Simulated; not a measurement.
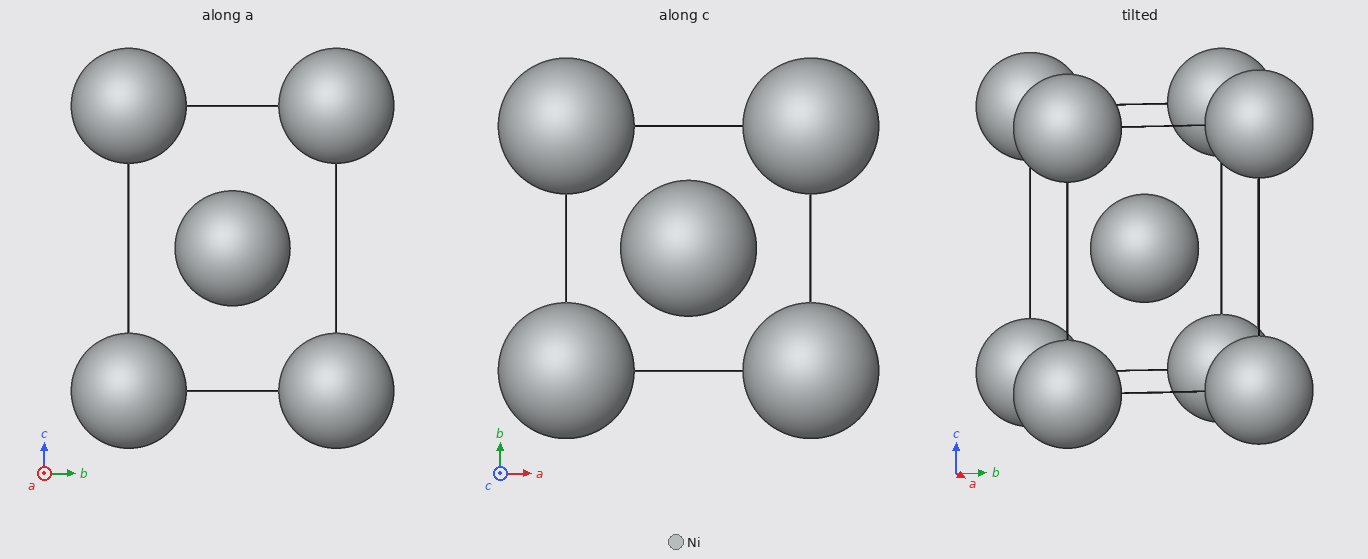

Shown here is a spheres-only view of the crystal, taken along the a axis, along the c axis and slightly off an axis. The conventional unit cell is drawn as a box.

Edges and angles: a = 2.575 Å, b = 2.575 Å, c = 3.536 Å, α = 90.00°, β = 90.00°, γ = 90.00°.

### What is the cell content?

2 (nickel), counting shared atoms by their share.

### To which lattice type does it belong?

Body-centred tetragonal.

### Determine the space group.

I4/mmm (No. 139), with Ni on 2a.

The cell started as a structure as deposited in the Crystallography Open Database. The cell was then strained or its atoms displaced on purpose. It was set up as input for a calculation with the program.

Run time: the PBEsol single point behind this was stopped at its time limit after 13 s of wall time on one thread (processor not recorded). The program was a development build.
